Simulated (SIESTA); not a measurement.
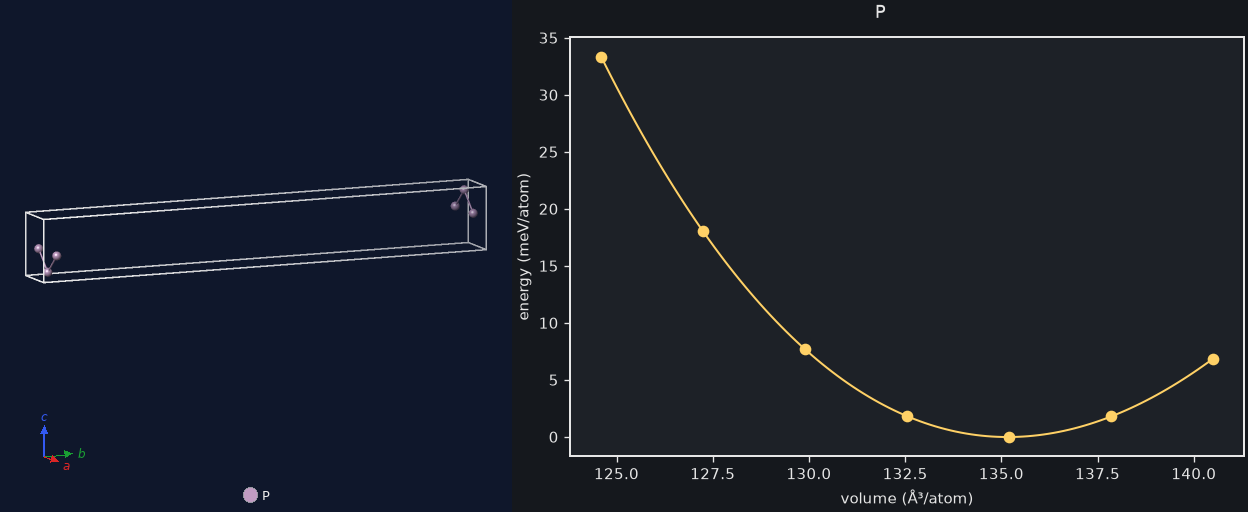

The plot gives the computed energy against volume for P, space group Pmna (No. 53). The conventional cell is drawn beside the plot.

Structure:
```
CELL_PARAMETERS angstrom
3.28373 0.00000 0.00000
0.00000 34.85703 0.00000
0.00000 0.00000 4.63208
ATOMIC_POSITIONS crystal
P 0.50000 0.97026 0.90785
P 0.50000 0.02974 0.09215
P 0.00000 0.02974 0.40785
P 0.00000 0.97026 0.59215
```

Computed with SIESTA 5.4.2: DFT in numerical atomic orbitals with pseudopotentials, no spin polarisation; energies at scaled volumes of the given cell, shape and fractions fixed, counted from the fit's minimum, third-order Birch-Murnaghan fit. Level: PBEsol.

- k mesh: 8×1×6
- occupations: Fermi–Dirac
- smearing width: 0.05 eV
- potentials: PseudoDojo 0.4 standard, converted to PSML, two zetas on semicore shells
- program settings: basis DZP, mesh cutoff 500 Ry

From this curve and the settings, what does the calculation give for the pressure at the same points?

The pressure falls from 1.09 GPa at volume 124.6 Å³/atom to −0.40 GPa at 140.5 Å³/atom, and changes sign near 135.2 Å³/atom.

```tsv
volume (Å³/atom)	pressure (GPa)
124.6	1.09
127.2	0.77
129.9	0.49
132.5	0.23
135.2	0.00
137.9	-0.21
140.5	-0.40
```

Limits of the calculation: mulliken charges mean little with such far-reaching orbitals; the atomic fractions, and in a volume scan the shape, are frozen while scaling, which makes layered, chain and framework solids too stiff.

Timing: the PBEsol equation of state behind this (4 atoms in its input) took 2.8 min (wall time) on one thread of Arm Neoverse V1. The host was shared with other jobs.
